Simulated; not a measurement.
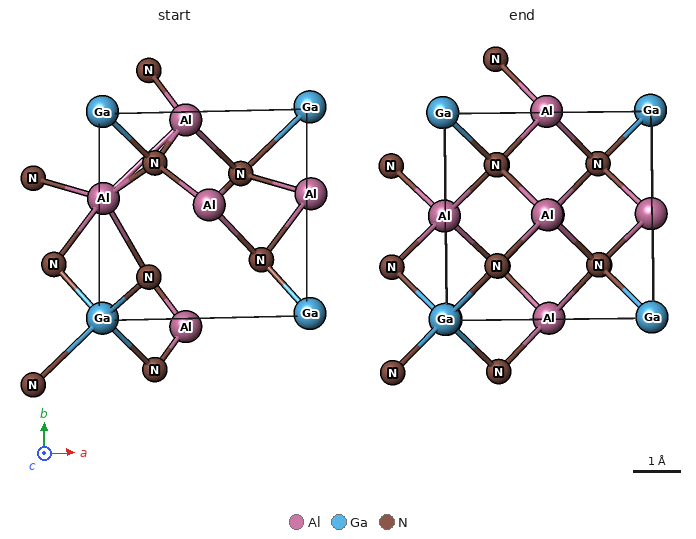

The structure of crystalline Al3GaN4 (built on the database structure type) before (left) and after (right) a relaxation, at one scale.

A ball-and-stick model of the cell of the calculation, seen along the c axis.

Case: shaken.

Level of theory: DFT, PBEsol, plane waves, PAW.

Input file:
```yaml
crystal:
  lattice:
    - [4.423242334, 0.050035625, 0.0193664697]
    - [0.050035625, 4.4034042668, -0.0015906776]
    - [0.0193664697, -0.0015906776, 4.3445361927]
  atoms:
    - { symbol: Al, position: [0.5298614867, 0.5477579958, 0.0325916391] }
    - { symbol: Al, position: [0.416602901, -0.0387283205, 0.5386849401] }
    - { symbol: Al, position: [0.0198282557, 0.590252161, 0.5131987255] }
    - { symbol: Ga, position: [0.0149266437, 0.0111426713, -0.0507782151] }
    - { symbol: "N", position: [0.6817053815, 0.6959848335, 0.2192933835] }
    - { symbol: "N", position: [0.7810859733, 0.2765050995, 0.7910321949] }
    - { symbol: "N", position: [0.2675180534, 0.7566014588, 0.6941530317] }
    - { symbol: "N", position: [0.2386830639, 0.2049661018, 0.2592715155] }
kpoints:
  mp_grid: { grid: [4, 4, 4] }
hamiltonian:
  xc: pbesol
scf:
  occupations: { method: fermi_dirac, width: 0.05 }
relax:
  f_tol: 0.01
  cell: {}
  max_steps: 120
```

Command:
```bash
dft run input.yaml --threads 4 --pin off --max-ram 4608MiB --backend cpu --events-out ev --progress --plain --runs-dir out
```

What changed between the two?

Answer. After 7 accepted moves (9 points after the start) the energy has fallen by 21.155 eV per cell of the calculation. The largest force component goes from 34 to 0.00039 eV/Å. The pressure goes from 77.60 to 0.00 GPa. At 2 points the geometry stayed and the basis and grid were re-selected for the new cell (energy shift of 4.5 meV per cell of the calculation at most each time). Al2 moves most relative to the cell: 0.43 Å along [2 1 −1]. Largest moves by element: Al 0.43 Å, N 0.38 Å, Ga 0.24 Å. The volume changes by +1.2 %, with a 4.424 → 4.407 Å (−0.4 %), b 4.404 → 4.407 Å (+0.1 %), c 4.345 → 4.407 Å (+1.4 %), β 89.5° → 90.0°, γ 88.7° → 90.0°. Some distances before and after: Al2–Al3 2.428 → 3.116 Å, Al1–N5 1.251 → 1.895 Å, Al2–N7 1.313 → 1.895 Å, Al2–N6 2.421 → 1.895 Å. New near contacts form, among them: Al2–N6 (2.42 → 1.90 Å). Bond angles that change, for instance: N5–Al3–N7 138.2° → 110.6°, Al1–N5–Al3 134.4° → 110.6°, N6–Al3–N8 89.7° → 110.6°. The space group (tolerance 0.01 Å) goes from P1 (No. 1) to P-43m (No. 215). The run took 12 s on 4 threads of Intel(R) Xeon(R) Platinum 8488C (Sapphire Rapids) (shared host), peak memory 0.48 GiB.
